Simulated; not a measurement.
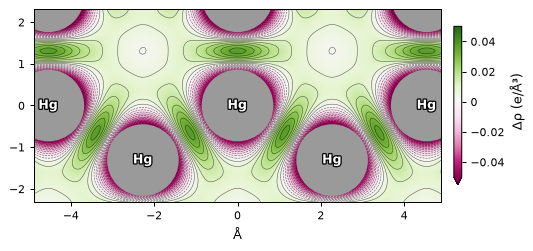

Figure. Hg. Bonding charge density, ρ(crystal) − Σ ρ(neutral atoms): a map on the (001) plane of the conventional cell, with grey discs over the atomic cores. Cores are masked to 0.9 Å (Hg).

Space group P6/mmm; the calculation finds a residual pressure of about 13 GPa at this fixed cell. So large a residual pressure suggests that the database cell is idealised or belongs to other conditions.

Level of theory: DFT PBE, scalar-relativistic, plane waves, PAW.

In a PAW calculation such maps are meaningful between the atoms, not at the nuclei.

> Read the map: where is density gained and where lost?

Hg–Hg (2.62 Å): Δρ is +0.04 e/Å³ at the midpoint.
- Over the whole cell, outside the masked cores, the largest gain, 0.04 e/Å³, lies 1.3 Å from a mercury nucleus, and the largest loss lies at the edge of the masked core of Hg.
- The rearranged charge, half the integral of |Δρ|, is about 0.14 e an atom.

The run took 39 s on 1 thread of Arm Neoverse N1 (shared host), peak memory 0.39 GiB.
